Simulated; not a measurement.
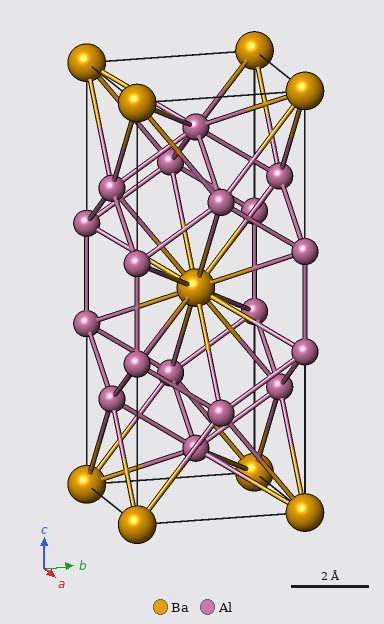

A ball-and-stick rendering, viewed slightly off an axis. The edges of the conventional unit cell are marked. Cell: a = 4.57 Å, b = 4.57 Å, c = 11.33 Å, α = 90.00°, β = 90.00°, γ = 90.00°.

The structure comes from a structure listed in the Materials Project. Earlier steps of the study may have refined or changed the cell and positions. It was the input of a calculation with the program.

Question: Describe the crystal.

Answer: Its composition is BaAl₄. The symmetry is that of I4/mmm (No. 139), on a body-centred tetragonal lattice. Atoms per cell: 10 (2 Ba, 8 Al). Ba is coordinated by 16 Al at about 3.5 to 3.6 Å. Al takes two kinds of site: 4d with four Ba and four Al (about 3.6 Å to Ba, 2.7 Å to Al); 4e with five Al and four Ba (about 2.7 Å to Al, 3.5 Å to Ba). The bonds build a three-dimensional framework.

Level of theory and settings: unnamed code, DFT PBE, scalar-relativistic, plane waves, PAW, E_cut = 420 eV, k-points about 0.16 Å⁻¹ apart, Gaussian smearing of 0.1 eV, no spin polarisation.

Question: Classify it as metallic or gapped, with the value.

Answer: No gap: in this calculation bands cross the Fermi level.

Question: What are the atomic charges by Bader's partition?

Answer: Ba +1.07 e; Al -0.39 to -0.15 e.

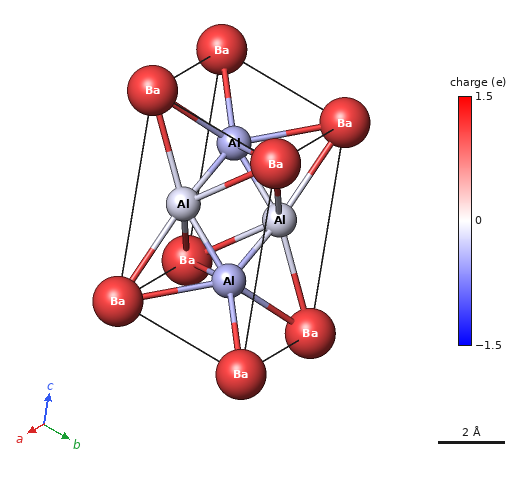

The atoms coloured by those charges. The run's cell of 5 atoms is drawn in a reduced setting, so axes and origin can differ from the first picture.

Question: Has the structure come to rest?

Answer: Yes. All forces vanish to within 0.01 eV/Å. The pressure is 0.0 GPa, close to zero.

A run of the PBE single point behind this (5 atoms in its input) took 2.9 min (wall time) on one thread of AMD EPYC 7R43 (Zen 3). The command was `dft run input.yaml --threads 1 --pin off --max-ram 2560MiB --backend cpu --events-out ev --progress --plain --runs-dir out`. The host was shared, so the time is rough. The program was a development build.
